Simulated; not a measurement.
System: W₂N, space group P-3m1 (No. 164).

Structure:
```
CELL_PARAMETERS angstrom
2.80246 0.00000 0.00000
-1.40123 2.42701 0.00000
0.00000 0.00000 17.45168
ATOMIC_POSITIONS crystal
W 0.00000 0.00000 0.07593
W 0.00000 0.00000 0.92407
W 0.33333 0.66667 0.26252
W 0.66667 0.33333 0.73748
W 0.33333 0.66667 0.41761
W 0.66667 0.33333 0.58239
N 0.00000 0.00000 0.50000
N 0.33333 0.66667 0.15068
N 0.66667 0.33333 0.84932
```

Method: all atoms of one element of a crystal moved along a line, all else fixed, by plane-wave density functional theory with PAW datasets, free energies less that of the undisturbed cell; scalar-relativistic. Level: PBEsol, no spin polarisation.

wave cutoff 420 eV; k mesh 18×18×4; occupations Gaussian; smearing width 0.15 eV; k shift (0, 0, 0) (mesh steps); start relaxed; moved element W; direction (−0.6742, −0.3892, 0.6277) (Cartesian unit vector).

What does the calculation give for the energy change and force along the direction (sum over moved atoms) against displacement? The displacement takes the values −0.20, −0.10, 0.00, 0.15 Å.

The energy rises on both sides of the starting structure, which is therefore the lowest of these points. The energy change is 0.7659 eV/cell at displacement −0.20 Å and 0.4285 eV/cell at 0.15 Å; the lowest computed point is at displacement 0.00 Å (0.0000 eV/cell), and no other minimum shows among the points. The force along the direction (sum over moved atoms) falls from 7.8 eV/Å at displacement −0.20 Å to −5.7 eV/Å at 0.15 Å, and changes sign near 0.00 Å.

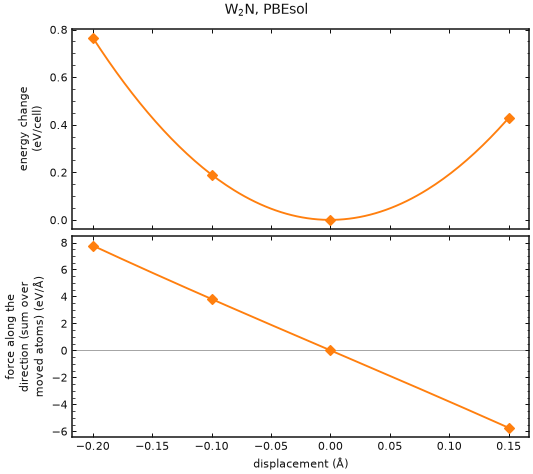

Keep in mind: no spin polarisation, a magnetic state may lie lower.

Time and hardware: 4 of the runs behind this (PBEsol single point; inputs of 9 atoms) took 34 to 59 s of wall time each, on 2 threads of Intel Xeon 6975P-C (Granite Rapids) or Intel Xeon Platinum 8375C (Ice Lake). Launch command: `dft run input.yaml --threads 2 --pin off --max-ram 5120MiB --backend cpu --events-out ev --progress --plain --runs-dir out`. The hosts were shared, so the times are rough. The program was a development build.
